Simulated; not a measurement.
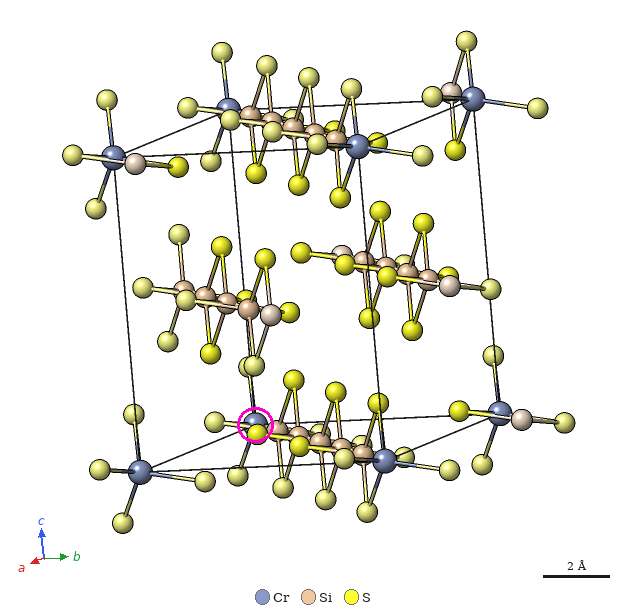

A ball-and-stick rendering, viewed slightly off an axis. The lines enclose the cell (the run's own, in a reduced setting); boundary atoms appear with their images. Periodic images bonded to atoms of the box are shown as well, in fainter colours.

Lattice: a = 10.082 Å, b = 10.082 Å, c = 10.305 Å, α = 77.54°, β = 76.77°, γ = 68.72°.

The composition is CrSi11S24.

> What lies around Si?

Four S in a distorted tetrahedral arrangement at about 2.1 to 2.2 Å.

> How do the bonded atoms link up through the crystal?

The bonds build CrSi5S12 and SiS2 chains along [110].

The cell started as a structure listed in the Materials Project, repeated into a supercell with a point defect put in. The atoms were relaxed in a fixed cell with DFT, PBE, plane-wave PAW, scalar-relativistic.

The run behind this (36 atoms in its input) took 8.5 min on 4 threads of Arm Neoverse V1. The host was shared with other jobs. The program was a development build.
